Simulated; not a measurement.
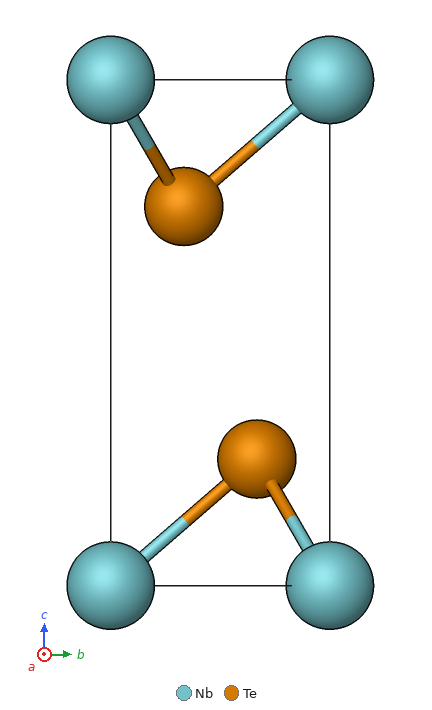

We look at a ball-and-stick model of the crystal along the a axis. One conventional unit cell is framed, with atoms on its boundary repeated.

The lattice constants are a = 3.68 Å, b = 3.68 Å, c = 7.36 Å, α = 90.00°, β = 90.00°, γ = 120.00°.

The composition is NbTe₂.

Which atoms are bonded to Te?

Three Nb in a trigonal pyramidal arrangement at about 2.8 Å.

How far does the bonding extend?

The contacts within bonding distance build NbTe2 layers parallel to (001).

Source of the structure: a structure listed in the Materials Project. The final geometry of a relaxation with DFT PBE, scalar-relativistic, plane waves, PAW is shown.

The PBE cell relaxation behind this (3 atoms in its input) needed 1.9 min on one thread of Arm Neoverse V2, with a peak memory of 0.52 GiB. The host was shared with other jobs. The program was a development build.
